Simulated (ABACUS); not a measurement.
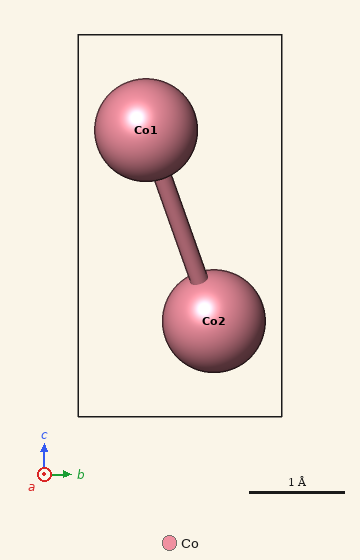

Figure 1. The structure as given in the input (ball-and-stick view of the cell of the calculation, along the a axis; atoms are numbered from 1 in the order of the input). Near neighbours in the crystal (not all of them lie inside the picture): Co has 12 Co at 2.47 Å.

Co: band-structure run (part 1 of 2)

The run: band-structure run of Co (P6₃/mmc, 2 atoms in the cell). Method and program: Kohn-Sham DFT of a periodic cell, PBE, PseudoDojo NC SR 0.5 PBE standard, spin-polarised (ABACUS 3.10.1).

The structure derives from a Materials Project entry. It belongs to a series of runs on one base structure; here: bands on the converged density.

**The program's output**
```
ABACUS v3.10.1

               Atomic-orbital Based Ab-initio Computation at UStc

 ------------------------------------------------------------------------------------

 READING GENERAL INFORMATION
                           global_out_dir = OUT.Co/
                           global_in_card = INPUT
                               pseudo_dir = ./
                              orbital_dir = ./
                                    DSIZE = 4
                                    GSIZE = 1

 READING UNITCELL INFORMATION
                                    ntype = 1
                  lattice constant (Bohr) = 1.88973
              lattice constant (Angstrom) = 1

 READING ATOM TYPE 1
                               atom label = Co
                      L=0, number of zeta = 4
                      L=1, number of zeta = 3
                      L=2, number of zeta = 3
                      L=3, number of zeta = 1
             number of atom for this type = 2
               magnetization of element 1 = 2

                        TOTAL ATOM NUMBER = 2
DIRECT COORDINATES
    atom                   x                   y                   z     mag                  vx                  vy                  vz
taud_Co1            0.6666666667        0.3333333333        0.7500000000  2.0000        0.0000000000        0.0000000000        0.0000000000
taud_Co2            0.3333333333        0.6666666667        0.2500000000  2.0000        0.0000000000        0.0000000000        0.0000000000

                          Volume (Bohr^3) = 143.606
                             Volume (A^3) = 21.2802

 Lattice vectors: (Cartesian coordinate: in unit of a_0)
               +2.472                  +0                  +0
               -1.236            +2.14081                  +0
                   +0                  +0            +4.02114
 Reciprocal vectors: (Cartesian coordinate: in unit of 2 pi/a_0)
            +0.404531           +0.233556                  -0
                   -0           +0.467112                  -0
                   +0                  -0           +0.248685
 The esolver type has been set to : ksdft_lcao

                PAO radial cut off (Bohr) = 10

 Read in pseudopotential file is Co.upf
                     pseudopotential type = NC
          exchange-correlation functional = PBE
                 nonlocal core correction = 1
                        valence electrons = 17
                                     lmax = 2
                           number of zeta = 4
                     number of projectors = 6
                           L of projector = 0
                           L of projector = 0
                           L of projector = 1
                           L of projector = 1
                           L of projector = 2
                           L of projector = 2
     initial pseudo atomic orbital number = 20
 The readin total magnetization is 4

 SETUP THE ELECTRONS NUMBER
            electron number of element Co = 17
      total electron number of element Co = 34
            AUTOSET number of electrons:  = 34
                           occupied bands = 17
                                   NLOCAL = 70
                                   NBANDS = 29
                                   NBANDS = 29
                                   NLOCAL = 70

%%%%%%%%%%%%%%%%%%%%%%%%%%%%%%%%%%%%%%%%%%%%%%%%%%%%%%%%%%%%%%%%%%%%%%%%%%%%%%%%%%%%%%%%%%%%%%%%%%%%%%%%%%
 Warning: the number of valence electrons in pseudopotential > 9 for Co: [Ar] 3d7 4s2
 Pseudopotentials with additional electrons can yield (more) accurate outcomes, but may be less efficient.
 If you're confident that your chosen pseudopotential is appropriate, you can safely ignore this warning.
%%%%%%%%%%%%%%%%%%%%%%%%%%%%%%%%%%%%%%%%%%%%%%%%%%%%%%%%%%%%%%%%%%%%%%%%%%%%%%%%%%%%%%%%%%%%%%%%%%%%%%%%%%

 SETUP THE PLANE WAVE BASIS
 energy cutoff for charge/potential (unit:Ry) = 400
            fft grid for charge/potential = [ 30, 30, 50 ]
                        fft grid division = [ 5, 5, 5 ]
        big fft grid for charge/potential = [ 6, 6, 10 ]
                                     nbxx = 108
                                     nrxx = 13500

 SETUP PLANE WAVES FOR CHARGE/POTENTIAL
                    number of plane waves = 19411
                         number of sticks = 595

 PARALLEL PW FOR CHARGE/POTENTIAL
     PROC   COLUMNS(POT)             PW
        1            148           4850
        2            149           4853
        3            149           4855
        4            149           4853
 --------------- sum -------------------
        4            595          19411
                            number of |g| = 945
                                  max |g| = 36.1242
                                  min |g| = 0.218194

----------- Double Check Mixing Parameters Begin ------------
mixing_type: broyden
mixing_beta: 0.4
mixing_gg0: 1
mixing_gg0_min: 0.1
mixing_beta_mag: 1.6
mixing_gg0_mag: 0
mixing_ndim: 8
----------- Double Check Mixing Parameters End ------------

 SETUP K-POINTS
                                    nspin = 2
                                   nkstot = 93
K-POINTS DIRECT COORDINATES
 KPOINTS    DIRECT_X    DIRECT_Y    DIRECT_Z  WEIGHT
       1  0.00000000  0.00000000  0.00000000  1.0000
       2  0.05000000  0.00000000  0.00000000  1.0000
       3  0.10000000  0.00000000  0.00000000  1.0000
       4  0.15000000  0.00000000  0.00000000  1.0000
       5  0.20000000  0.00000000  0.00000000  1.0000
       6  0.25000000  0.00000000  0.00000000  1.0000
       7  0.30000000  0.00000000  0.00000000  1.0000
       8  0.35000000  0.00000000  0.00000000  1.0000
       9  0.40000000  0.00000000  0.00000000  1.0000
      10  0.45000000  0.00000000  0.00000000  1.0000
      11  0.50000000  0.00000000  0.00000000  1.0000
      12  0.48333333  0.03333333  0.00000000  1.0000
      13  0.46666667  0.06666667  0.00000000  1.0000
      14  0.45000000  0.10000000  0.00000000  1.0000
      15  0.43333333  0.13333333  0.00000000  1.0000
      16  0.41666666  0.16666666  0.00000000  1.0000
      17  0.40000000  0.20000000  0.00000000  1.0000
      18  0.38333333  0.23333333  0.00000000  1.0000
      19  0.36666666  0.26666666  0.00000000  1.0000
      20  0.35000000  0.30000000  0.00000000  1.0000
      21  0.33333333  0.33333333  0.00000000  1.0000
      22  0.30000000  0.30000000  0.00000000  1.0000
      23  0.26666666  0.26666666  0.00000000  1.0000
      24  0.23333333  0.23333333  0.00000000  1.0000
      25  0.20000000  0.20000000  0.00000000  1.0000
      26  0.16666666  0.16666666  0.00000000  1.0000
      27  0.13333333  0.13333333  0.00000000  1.0000
      28  0.10000000  0.10000000  0.00000000  1.0000
      29  0.06666667  0.06666667  0.00000000  1.0000
      30  0.03333333  0.03333333  0.00000000  1.0000
[... 63 further k points ...]

           k-point number in this process = 93
       minimum distributed K point number = 93
                             nks(nspin=2) = 186
                          nkstot(nspin=2) = 186

[... K-POINTS CARTESIAN COORDINATES: 186 rows ...]

[... K-POINTS DIRECT COORDINATES: 186 rows ...]

 SETUP PLANE WAVES FOR WAVE FUNCTIONS
     energy cutoff for wavefunc (unit:Ry) = 100
              fft grid for wave functions = [ 30, 30, 50 ]
                    number of plane waves = 3213
                         number of sticks = 187

 PARALLEL PW FOR WAVE FUNCTIONS
     PROC   COLUMNS(POT)             PW
        1             47            803
        2             47            805
        3             46            802
        4             47            803
 --------------- sum -------------------
        4            187           3213

 SET NONLOCAL PSEUDOPOTENTIAL PROJECTORS
 max number of nonlocal projetors among all species is 6

 -------------------------------------------
 NONSELF-CONSISTENT
 -------------------------------------------

 SETUP SEARCHING RADIUS FOR PROGRAM TO SEARCH ADJACENT ATOMS
                  longest orb rcut (Bohr) = 7
   longest nonlocal projector rcut (Bohr) = 1.7
                     search radius (Bohr) = 17.4
              searching radius is (Bohr)) = 17.4
         searching radius unit is (Bohr)) = 1.89
                         PeriodicBoundary = 1
                        Radius(unit:lat0) = 9.21
                                   glayer = [ 6, 6, 4 ]
                             glayer_minus = [ 5, 5, 3 ]

Find the coordinate range of the input atom(unit:lat0).
                                  min_tau = [ -18.5, -9.99, -11.1 ]
                                  max_tau = [ 19.8, 12.1, 15.1 ]
                                BoxNumber = [ 11, 11, 7 ]

 SETUP EXTENDED REAL SPACE GRID FOR GRID INTEGRATION
                          real space grid = [ 30, 30, 50 ]
                 big cell numbers in grid = [ 6, 6, 10 ]
             meshcell numbers in big cell = [ 5, 5, 5 ]
                        extended fft grid = [ 11, 11, 10 ]
                dimension of extened grid = [ 29, 29, 31 ]
                            UnitCellTotal = 100
              Atom number in sub-FFT-grid = 2
    Local orbitals number in sub-FFT-grid = 70
                                ParaV.nnr = 139043

                                 init_chg = file
 try to read charge from file
 Read in the charge density: OUT.Co//Co-CHARGE-DENSITY.restart

 LCAO ALGORITHM --------------- ION=   1  ELEC=   1--------------------------------
[... levels at 186 k points of this process ...]

          total magnetism (Bohr mag/cell) = 3.11950
       absolute magnetism (Bohr mag/cell) = 3.47898
                        nelec for spin up = 18.5598
                      nelec for spin down = 15.4402

 Density error is 0.00000000000
----------------------------------------------------------
     Energy           Rydberg                 eV
----------------------------------------------------------
 E_KohnSham     -612.1575580687      -8328.8308635007
 E_KS(sigma->0) -612.1568201823      -8328.8208240410
 E_Harris       -612.1575580687      -8328.8308635007
 E_band         -33.5855619465       -456.9550130040
 E_one_elec     -247.2182113968      -3363.5763243652
 E_Hartree      148.8854230282       2025.6901023233
 E_xc           -112.1860530429      -1526.3695575142
 E_Ewald        -401.6372408843      -5464.5550050251
 E_entropy(-TS) -0.0014757728        -0.0200789194
 E_descf        0.0000000000         0.0000000000
 E_exx          0.0000000000         0.0000000000
 E_Fermi        1.4363944082         19.5431485274
----------------------------------------------------------

 charge density convergence is achieved
 final etot is -8328.8308635 eV
 EFERMI = 19.543148527 eV
```

The ABACUS run behind this: 2 atoms in its input, one SCF iteration, on 4 MPI ranks of Intel Xeon Platinum 8488C (Sapphire Rapids). The command was `OMP_NUM_THREADS=1 mpirun -np 4 abacus > log`.
